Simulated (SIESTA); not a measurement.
**A series of single points on SiO2**

System: SiO2 (12 atoms in the cell).
Method: Kohn-Sham DFT of a periodic cell, LDA, PseudoDojo 0.4 standard, converted to PSML, no spin polarisation (SIESTA 5.4.2).

The 7 runs differ only in the geometry, by an even scaling of the cell at fixed fractional positions. The structure derives from a Materials Project entry.

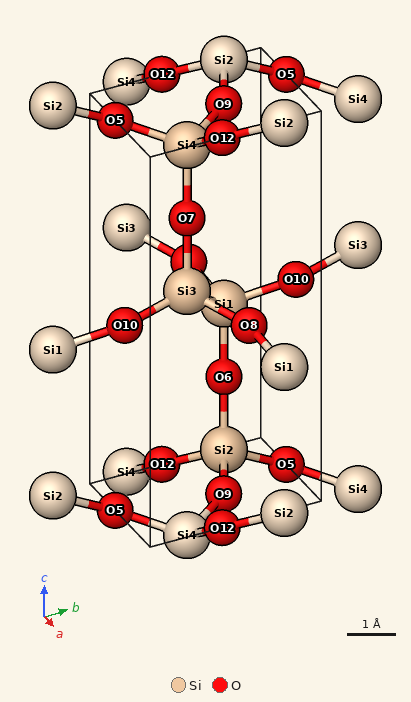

Figure 1. The structure of run 4 (ball-and-stick view of the cell of the calculation, seen slightly off an axis; neighbours outside the cell are drawn fainter; atoms are numbered from 1 in the order of the input). An atom can appear more than once, as a periodic image.

### Input of run 4
```
SystemName                      SiO2
SystemLabel                     SiO2
NumberOfSpecies                 2
NumberOfAtoms                   12
%block ChemicalSpeciesLabel
  1  14 Si
  2   8 O
%endblock ChemicalSpeciesLabel

LatticeConstant                 1.0 Ang
%block LatticeVectors
     5.0690738885     0.0000000000     0.0000000000
    -2.5345369442     4.3899467611     0.0000000000
     0.0000000000     0.0000000000     8.5584885400
%endblock LatticeVectors
AtomicCoordinatesFormat         Fractional
%block AtomicCoordinatesAndAtomicSpecies
     0.3333333333     0.6666666667     0.4371258000  1  Si
     0.3333333333     0.6666666667     0.0628742000  1  Si
     0.6666666667     0.3333333333     0.5628742000  1  Si
     0.6666666667     0.3333333333     0.9371258000  1  Si
     0.4212587450     0.0000000000     0.0000000000  2  O
     0.3333333333     0.6666666667     0.2500000000  2  O
     0.6666666667     0.3333333333     0.7500000000  2  O
     0.0000000000     0.5787412550     0.5000000000  2  O
     0.5787412550     0.5787412550     0.0000000000  2  O
     0.5787412550     0.0000000000     0.5000000000  2  O
     0.4212587450     0.4212587450     0.5000000000  2  O
     0.0000000000     0.4212587450     0.0000000000  2  O
%endblock AtomicCoordinatesAndAtomicSpecies

%block kgrid.MonkhorstPack
    4   0   0  0.0
    0   4   0  0.0
    0   0   2  0.0
%endblock kgrid.MonkhorstPack
XC.Functional                   LDA
XC.Authors                      PW92
PAO.BasisSize                   DZP
PAO.EnergyShift                 0.003 Ry
Mesh.Cutoff                     800 Ry
OccupationFunction              FD
ElectronicTemperature           0.05 eV
MaxSCFIterations                120
SCF.MustConverge                false
SCF.Mixer.Method                Pulay
SCF.Mixer.Weight                0.25
SCF.Mixer.History               8
SCF.DM.Tolerance                5.0e-05
SCF.H.Tolerance                 1.0e-03 eV
WriteForces                     true
Charge.Mulliken                 end
```

Command:
```bash
siesta SiO2.fdf > SiO2.out 2>&1
```

Run 6 differs from it as follows:
```diff
-     5.0690738885     0.0000000000     0.0000000000
-    -2.5345369442     4.3899467611     0.0000000000
-     0.0000000000     0.0000000000     8.5584885400
+     5.1357798788     0.0000000000     0.0000000000
+    -2.5678899393     4.4477158433     0.0000000000
+     0.0000000000     0.0000000000     8.6711131468
```

### Results, with one run withheld

```tsv
run	volume per atom (Å³)	free energy per atom, from the lowest run given (meV)	pressure (GPa)	gap on the mesh (eV)
1	14.919	32.28	10.97	6.83
2	15.236	14.45	7.10	6.77
3	15.554	3.92	3.60	6.64
4	15.871	0.00	0.43	6.48
5	16.188	2.05	−2.44	6.30
6	16.506	?	?	?
7	16.823	21.88	−7.39	5.90
```

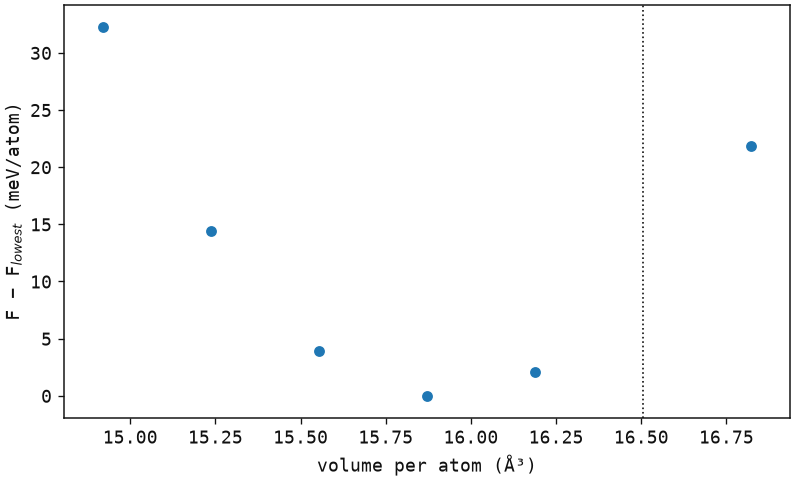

Figure 2. Free energy per atom of the runs given; the dotted line marks run 6.

Fit the runs given and predict run 6.

A cubic polynomial in V^(−2/3) (the Birch–Murnaghan form), fitted to the 6 runs given, misses them by at most 0.01 meV per atom. With x = V^(−2/3) − 0.15919 Å⁻², it reads F = 0.81349 + 1524.4 x + 6.6707e+05 x² + 45645 x³ (meV per atom). At run 6 it gives 9.53 meV per atom, and the run itself gives 9.51. The slope of the fit gives a pressure −dF/dV of −5.05 GPa there, and the run prints −5.04 GPa. The fit has its minimum at 15.915 Å³ per atom, where V d²F/dV² gives 149 GPa. Cell shape and fractional positions are held, so this is the stiffness under even scaling; the relaxed bulk modulus wasn't computed. The gap on the mesh goes, without turning, from 6.83 eV in run 1 to 5.90 eV in run 7; run 6 has 6.10 eV. These are gaps of this functional on this mesh, which can miss the band edges; they aren't the measured gap.

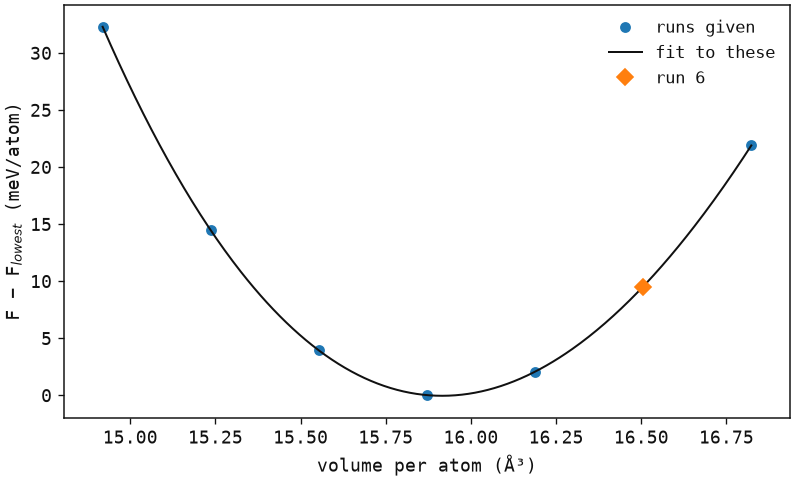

Figure 3. The fit and the withheld run.

### Some lines of the output (run 6)
```
[...]
outcell: Cell volume (Ang**3)        :    198.0698
stepf: Fermi-Dirac step function
siesta: Etot    =     -4055.140544
siesta: FreeEng =     -4055.140544
        iscf     Eharris(eV)        E_KS(eV)     FreeEng(eV)     dDmax    Ef(eV) dHmax(eV)
siesta: E_KS(eV) =            -4069.1629
siesta: E_KS - E_eggbox =     -4069.1629
siesta: Etot    =     -4069.162906
siesta: FreeEng =     -4069.162906
siesta:         Fermi =      -6.095077
siesta: Cell volume =        198.069811 Ang**3
    Orbital volume contribution        =           6.775405 eV
```

Notes: Points of doubt noted for this run: mulliken charges mean little with such far-reaching orbitals. With a small basis of atomic orbitals these values can differ much from converged plane-wave results.

Time and hardware: 7 timed runs behind this (LDA single point; inputs of 12 atoms) took 5.7 to 8.1 min of wall time each (median 6.4 min), on one thread of Intel Xeon at 2.5 GHz (Skylake/Cascade Lake). The hosts were shared with other jobs, which can slow a run.
